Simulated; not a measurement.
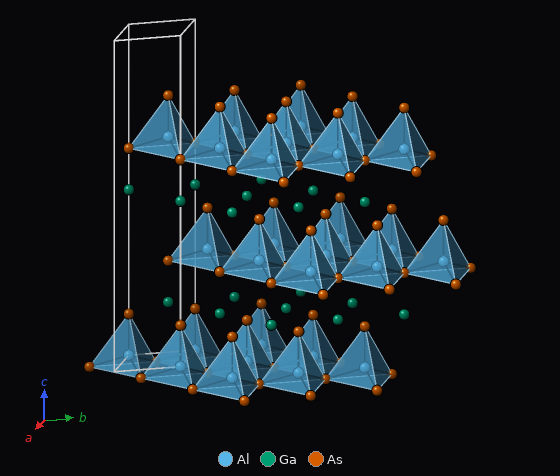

Polyhedra are drawn about Al (bonds: Al–As below 2.8 Å); other atoms are plain spheres.

The compound is AlGaAs₂ (space group R3m, No. 160), taken as the input geometry of an electronic-structure calculation (not necessarily at equilibrium).

Sharing among the drawn polyhedra:

| site | polyhedron | corner-sharing neighbours | edge-sharing | face-sharing | bond (Å) |
| --- | --- | --- | --- | --- | --- |
| Al | AlAs4 tetrahedron | 6 | 0 | 0 | 2.45 |

They form layers of corner-sharing tetrahedra parallel to (001). Their corner atoms also have Ga as close neighbours (those links are not drawn).

The PBE single point behind this (16 atoms in its input) took 2.6 s on 4 threads of Intel Xeon 6975P-C (Granite Rapids). The host was shared, so the time is rough. The program was a development build.
